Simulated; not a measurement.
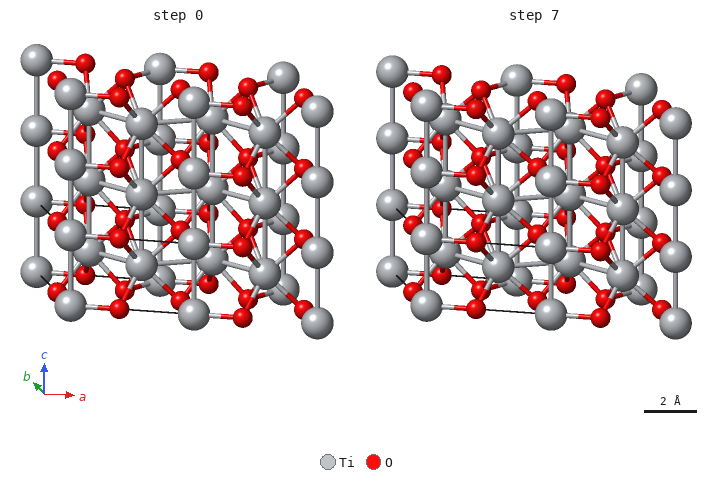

The structure of crystalline TiO (set up in P-62m) before (left) and after (right) a relaxation, at one scale.

A ball-and-stick model of the cell of the calculation, repeated 2 × 1 × 3 with one cell outlined, seen slightly off an axis.

Case: relaxed kmesh: [3, 3, 2] Gamma-centred.

Method: DFT PBEsol, scalar-relativistic, plane waves, PAW.

Input file:
```yaml
crystal:
  lattice:
    - [4.989087772, 0.0, 0.0]
    - [-2.494543886, 4.3206767523, 0.0]
    - [0.0, 0.0, 2.87331344]
  atoms:
    - { symbol: Ti, position: [0.6666666667, 0.3333333333, 0.5] }
    - { symbol: Ti, position: [0.3333333333, 0.6666666667, 0.5] }
    - { symbol: Ti, position: [0.0, 0.0, 0.0] }
    - { symbol: O, position: [0.60555924, 0.60555924, 0.0] }
    - { symbol: O, position: [0.39444076, 0.0, 0.0] }
    - { symbol: O, position: [0.0, 0.39444076, 0.0] }
basis:
  ecutwfc: 420
kpoints:
  mp_grid: { grid: [3, 3, 2] }
hamiltonian:
  xc: pbesol
scf:
  occupations: { method: gaussian, width: 0.1 }
output:
  forces: true
  stress: true
  eigenvalues: true
relax:
  adjacent_minimum: "off"
  f_tol: 0.01
  max_steps: 60
  cell: { stress_tol: 0.05 }
```

Run as
```bash
dft run input.yaml --threads 1 --pin off --max-ram 2560MiB --backend cpu --events-out ev --progress --plain --runs-dir out
```

Describe what moved and what it gained.

Answer. The largest moves relative to the cell, 0.010 Å, are those of O4, O5 and O6. O6 goes along +b. Ti stays in place. Cell: a = b 4.989 → 5.034 Å (+0.9 %), c 2.873 → 2.714 Å (−5.5 %). Volume −3.8 %. Some distances before and after: Ti1–Ti1 2.873 → 2.714 Å, Ti1–O4 2.101 → 2.055 Å, Ti3–O4 1.968 → 1.996 Å, Ti1–Ti2 2.880 → 2.907 Å. Bond angles that change, for instance: Ti1–O4–Ti1 86.3° → 82.6°, Ti1–O4–Ti2 86.5° → 90.0°. The space group stays P-62m (No. 189). After 5 accepted moves (7 points after the start) the energy has fallen by 0.239 eV per cell of the calculation. Largest force component: 0.2 eV/Å at the start, 0.0001 eV/Å at the end. The pressure goes from −7.80 to 0.00 GPa. At 2 points the geometry stayed and the basis and grid were re-selected for the new cell (energy shift of 5.3 meV per cell of the calculation at most each time).

Limits of the set-up: the k-point mesh may be coarse for a cell with partly filled bands.

The PBEsol cell relaxation behind this (6 atoms in its input) needed 14 s of wall time on one thread of Arm Neoverse V1, with a peak memory of 0.3 GiB. The host was shared, so the time is rough. The program was a development build.
